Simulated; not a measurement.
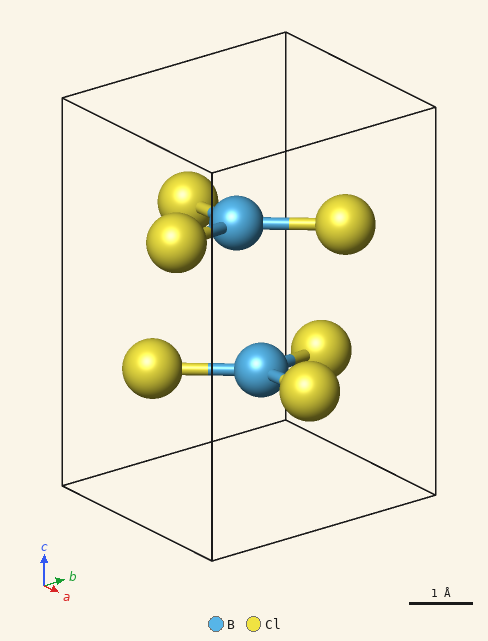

Crystal structure, ball-and-stick style, seen slightly off an axis. The frame is the conventional unit cell; atoms at its boundary are shown with their periodic copies. Finite groups of bonded atoms are drawn whole.

BCl3, space group P6_3/m (No. 176), a = 6.006 Å, b = 6.006 Å, c = 6.353 Å, α = 90.00°, β = 90.00°, γ = 120.00°. Provenance: a structure as deposited in the Crystallography Open Database. Earlier steps of the study may have refined or changed the cell and positions. It was run through an electronic-structure code as a DFT input.

This one geometry was computed with an electronic-structure code (DFT, plane waves, PAW) at four levels of theory: PBE, r2SCAN, PBE0 and HSE06.

Q: How does the band gap change with the level of theory?

A: PBE: a gap of 4.44 eV, indirect; r2SCAN: a gap of 4.97 eV, indirect; HSE06: a gap of 5.91 eV, indirect; PBE0: a gap of 6.69 eV, indirect.

Q: Collect the results in a table.

A:
| level | cutoff (eV) | k-mesh of the run's cell | gap (eV) | pressure (GPa) |
| --- | --- | --- | --- | --- |
| PBE | 420 | 6×6×4 | 4.44 | 1.9 |
| r2SCAN | 500 | 6×6×4 | 4.97 | 0.6 |
| PBE0 | 420 | 6×6×2 | 6.69 | 0.8 |
| HSE06 | 420 | 6×6×2 | 5.91 | 0.8 |

Gaps are taken on the k-mesh, the band path or extra points of each run.

Time and hardware: 4 timed runs behind this (inputs of 8 atoms) needed 8.8 s to 1.7 min of wall time each, on 2 threads of AMD EPYC 7R13 (Zen 3), plus one NVIDIA H100 GPU for 2 of the runs. The hosts were shared with other jobs. The program was a development build.
